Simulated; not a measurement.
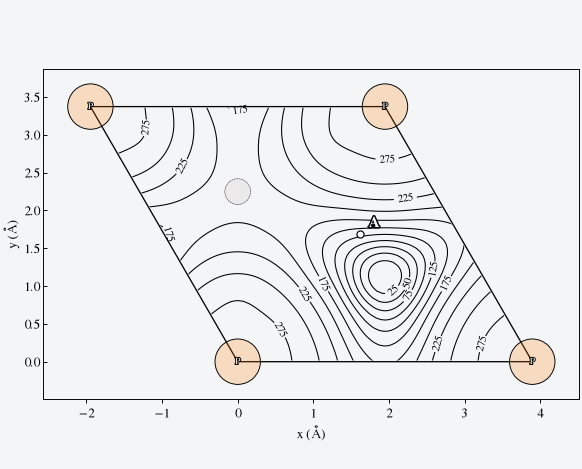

Mg on an AlP(111) slab cut from the F-43m phase, its upper half relaxed before the scan (16 atoms of substrate and one adsorbate in a 2 × 2 cell). Mg is moved over the surface cell; relaxed at each place: the height of the adsorbate's atoms; substrate rigid; the origin of the map has the adsorbate above P9. Places are given modulo a cell vector. The map is drawn in real space over the plane of the surface. The scan uses a 6 × 6 grid; 10 points were computed and 26 follow by symmetry. Places are given in fractions of the 1 × 1 surface cell. All energies are given in meV relative to the lowest grid point. Computed with DFT PBE, scalar-relativistic, plane waves, PAW. Settings: cutoff 420 eV, k-mesh 6×6×1, gaussian smearing 0.05 eV, no spin polarisation.

In the figure: contour lines labelled in meV, labelled circles for the atoms of the top layer and small ones for the second layer, the outline of one cell of the plane, the point A. Between grid points the surface is interpolated.

Is A at rest? If not, where is it pushed?

Answer. A, at (4/6, 3/6) of the cell vectors, is not a stationary point. The computed force is 0.24 eV/Å in the plane, pointing down in the picture (components 0.03 and −0.24 eV/Å).

PAW datasets: the set soft_1.

The run behind this (17 atoms in its input) needed 45 min of wall time on one thread of Arm Neoverse V1. Launch command: `dft run input.yaml --threads 1 --pin off --max-ram 3072MiB --backend cpu --events-out ev --progress --plain --runs-dir out`. The host was shared, and the program was a development build.
